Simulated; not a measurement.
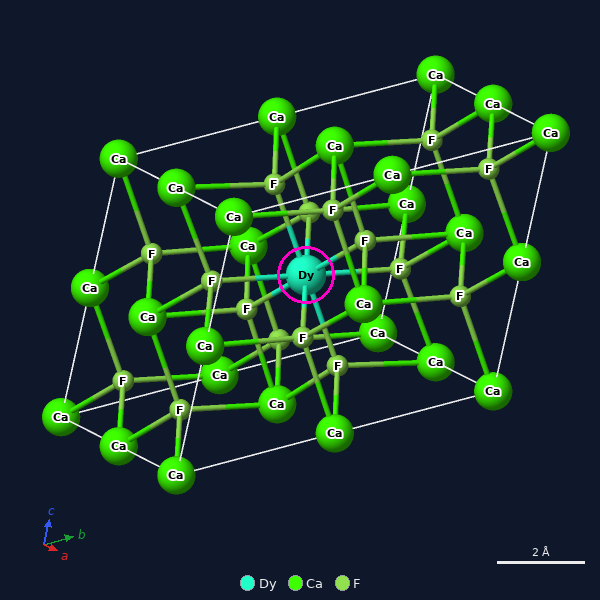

Crystal structure, ball-and-stick style, seen slightly off an axis. The parallelepiped is the supercell. The host is CaF₂, in a cell of 24 sites, and the cell carries a charge of +1. A ring marks the defect's site.

Name the defect and give its surroundings.

Answer. Dysprosium on a calcium site (a substitutional impurity). It is bonded to eight F in a cubic arrangement at about 2.3 Å.

The atoms were relaxed in the host's cell with DFT PBE, scalar-relativistic, plane waves, PAW.

Cost: the PBE relaxation behind this (24 atoms in its input) took 3.3 min (wall time) on 8 threads of Arm Neoverse V1, with a peak memory of 2.8 GiB. The machine was shared, so the time is rough. The program was a development build.
